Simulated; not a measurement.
Structure data:

```
Ti Al
1.0
     3.85744    0.00000    0.00000
     0.00000    3.85744    0.00000
     0.00000    0.00000    3.85744
Ti Al
1 3
Direct
  0.00000 0.00000 0.00000
  0.50000 0.50000 0.00000
  0.50000 0.00000 0.50000
  0.00000 0.50000 0.50000
```

Question: Say what kind of structure these coordinates give.

Answer: Its composition is TiAl$_{3}$. Its lattice is primitive cubic, its space group Pm-3m (No. 221). This arrangement goes by the name Cu₃Au (L1₂) type. One cell contains 1 Ti, 3 Al, 4 atoms in all. Each Ti atom is coordinated by twelve Al in a cuboctahedral arrangement at 2.73 Å. Al bonds to eight Al and four Ti in a cuboctahedral arrangement (2.73 Å to Al, 2.73 Å to Ti). The bonds build a three-dimensional framework.

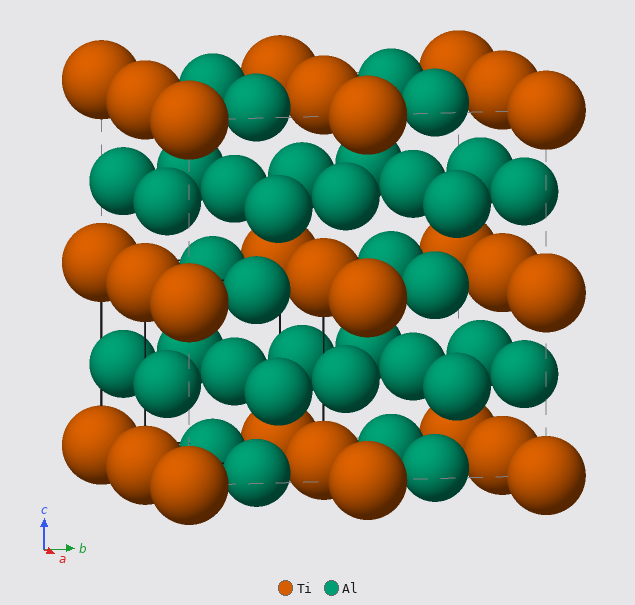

Crystal structure, spheres-only style, seen slightly off an axis. Shown are 2×2×2 repeats of the conventional unit cell, one of them outlined in solid lines.

Provenance: a structure listed in the Materials Project. It was relaxed with DFT PBE, scalar-relativistic, plane waves, PAW under a constraint or pressure on the cell, so some stress remains.

At this level of theory the cell isn't at rest (compressed, at 12 GPa), so its distances can differ from those at equilibrium, the more so the softer the solid.

Time and hardware: the run behind this (4 atoms in its input) took 13 s (wall time) on one thread of Arm Neoverse V2, with a peak memory of 0.35 GiB. The command was `dft run input.yaml --threads 1 --pin off --max-ram 2560MiB --backend cpu --events-out ev --progress --plain --runs-dir out`. The host was shared with other jobs. The program was a development build.
